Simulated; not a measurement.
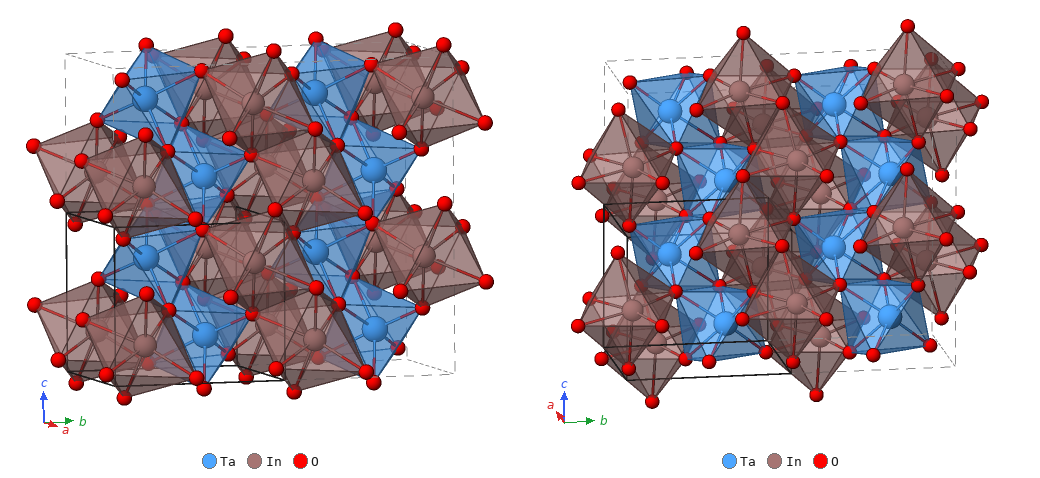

Polyhedra are drawn about In and Ta (bonds: In–O below 2.5 Å and O–Ta below 2.4 Å); other atoms are plain spheres. Two views of the same piece.

TaInO4 (space group P2/c, No. 13). Coordinates: coordinates from a relaxation with DFT PBEsol, scalar-relativistic, plane waves, PAW.

**What figure surrounds each In or Ta atom, and what does it share with the other drawn polyhedra?**

In: InO6 octahedron, sharing corners with eight neighbours and edges with two neighbours; Ta: TaO6 octahedron, sharing corners with eight neighbours and edges with two neighbours.

**What is the connectivity of the polyhedra: isolated, groups, chains, layers or framework?**

They form a three-dimensional framework of corner- and edge-sharing octahedra.

Timing: the PBEsol cell relaxation behind this (12 atoms in its input) needed 45 s of wall time on 4 threads of Intel Xeon Platinum 8175M (Skylake/Cascade Lake), with a peak memory of 0.88 GiB. The host was shared, so the time is rough. The program was a development build.
